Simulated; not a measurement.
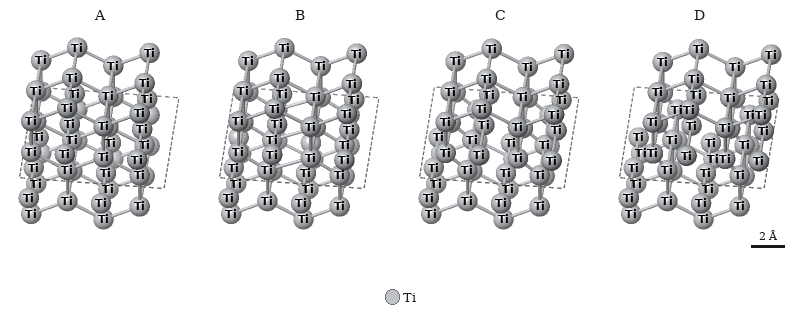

Frames of a one-coordinate scan of solid Ti (P6/mmm). A ball-and-stick model of the layers on both sides of the dashed plane, seen obliquely from above.

Computed with an electronic-structure code, DFT PBEsol, scalar-relativistic, plane waves, PAW. Set-up: plane-wave cutoff 420 eV; k-point mesh 10 × 17 × 3; occupations gaussian; smearing width 0.15 eV; no spin polarisation. Energies (free energies at the smearing named) are counted from the relaxed crystal.

### Which coordinate changes from frame to frame?

The crystal above a cut along the (1 0 0) plane of the conventional cell (between a plane of Ti below and one of Ti above, 1.30 Å apart) is slid rigidly by fractions of an in-plane lattice vector 4.52 Å long (a generalised stacking fault). In the frames the slip is 0.00 (A), 0.10 (B), 0.20 (C), 0.30 (D). One cut stands in each cell, which starts 15.6 Å high; nothing is relaxed, and the dashed outline marks the cut. Their energies are 0 mJ/m², 330 mJ/m², 1719 mJ/m², 6367 mJ/m².

Timing: 4 of the runs behind this (PBEsol single point; inputs of 12 atoms) took 69 to 79 s of wall time each, on 2 threads of Arm Neoverse V1. Launch command: `dft run input.yaml --threads 2 --pin off --max-ram 5120MiB --backend cpu --events-out ev --progress --plain --runs-dir out`. The hosts were shared, and the program was a development build.
